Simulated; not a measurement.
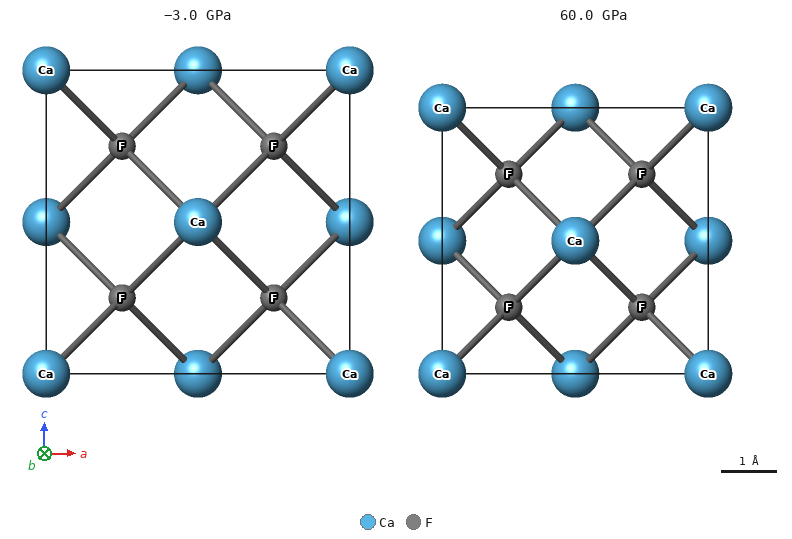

A crystal of CaF2 (set up in Fm-3m), relaxed (cell and atoms) at several target pressures. The picture shows the first and the last member. The picture is a ball-and-stick view of the conventional cell (4 times the calculation's cell), seen along the b axis. Lengths and directions refer to the drawn axes.

Computed with an electronic-structure code: DFT PBE, scalar-relativistic, plane waves, PAW. Set-up: plane-wave cutoff 420 eV; k-point mesh 8 × 8 × 8; occupations gaussian; smearing width 0.02 eV; no spin polarisation; cell and atoms relaxed; force threshold 0.008 eV/Å.

| pressure (GPa) | volume (Å³/atom) | a (Å) | band gap (eV) |
| --- | --- | --- | --- |
| −3.0 | 14.552 | 5.589 | 6.90 |
| 0.0 | 13.954 | 5.512 | 7.14 |
| 3.0 | 13.459 | 5.446 | 7.35 |
| 8.0 | 12.802 | 5.356 | 7.66 |
| 15.0 | ? | ? | ? |
| 30.0 | 11.076 | 5.103 | 8.61 |
| 60.0 | 9.810 | 4.901 | 8.98 |

**Estimate the missing row from the others, and compare with the calculation.**

Murnaghan's form V = V₀(1 + B′P/B₀)^(−1/B′), with V₀ = 13.954 Å³ from the row at zero pressure, fits the other rows with B₀ = 78.4 GPa and B′ = 3.98 (largest miss 0.017 Å³). At 15.0 GPa it gives 13.954 × (1 + 3.98 × 15.0/78.4)^(−1/3.98) = 12.104 Å³ per atom. The calculation gives 12.107 Å³/atom (a = 5.257 Å). The estimate is 0.003 Å³/atom too low. For the gap a parabola through the rows 0.0, 3.0, 8.0 gives 8.01 eV, and the calculation 8.02 eV (semilocal gaps, lower than measured ones as a rule). From the first member to the last: Ca–Ca 3.952 → 3.466 Å, Ca–F 2.420 → 2.122 Å.

The whole series:

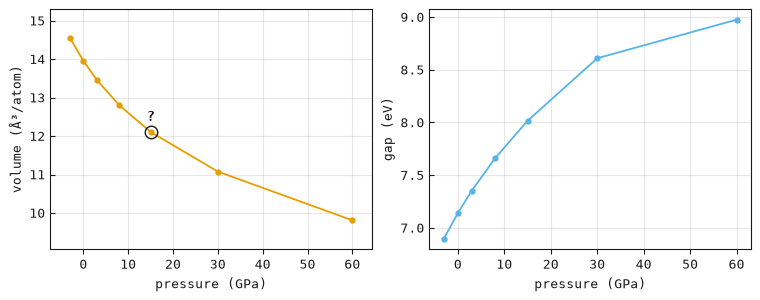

Whether another phase lies lower wasn't checked.

Cost: 7 of the runs behind this (inputs of 3 atoms) took 1.1 to 16 s of wall time each (median 7.7 s), on 1 to 4 threads of AMD EPYC (Zen 3) or Arm Neoverse V2. Among them: PBE cell relaxation, 1.1 s on 4 threads. Launch command of the longest: `dft run input.yaml --threads 1 --pin off --max-ram 2560MiB --backend cpu --events-out ev --progress --plain --runs-dir out`. The hosts were shared with other jobs. The program was a development build.
